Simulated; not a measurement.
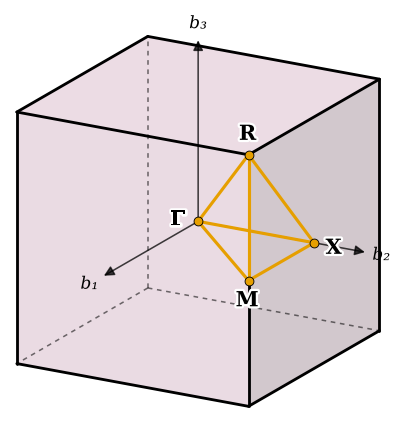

Crystal: FeBiO3, the end point of a relaxation at fixed volume with the program, DFT PBE+U, scalar-relativistic, plane waves, PAW. The first Brillouin zone and its special points. The drawing is computed from the coordinates (standard cell, symmetry found to 0.002 Å).

Space group Pm-3m, No. 221; a = 3.919 Å, b = 3.919 Å, c = 3.919 Å, α = 90.00°, β = 90.00°, γ = 90.00°.

Labels and path follow the convention of Hinuma et al. (2017), as computed by seekpath; the arrows show the directions of the reciprocal primitive vectors b₁, b₂, b₃, in which coordinates are given; lengths include the factor 2π.

List the special points with their coordinates and distances from Γ.

```
point   k₁   k₂   k₃  length of k (1/Å)
    Γ    0    0    0              0.000
    R  1/2  1/2  1/2              1.388
    M  1/2  1/2    0              1.134
    X    0  1/2    0              0.802
```

What is the zone's volume?

(2π)³ over the primitive cell's volume of 60.19 Å³: 4.12 Å⁻³.

Timing: a run of the PBE+U fixed-volume relaxation behind this (5 atoms in its input) took 61 s of wall time on one thread of Intel Xeon Platinum 8259CL (Skylake/Cascade Lake). The host was shared with other jobs. The program was a development build.
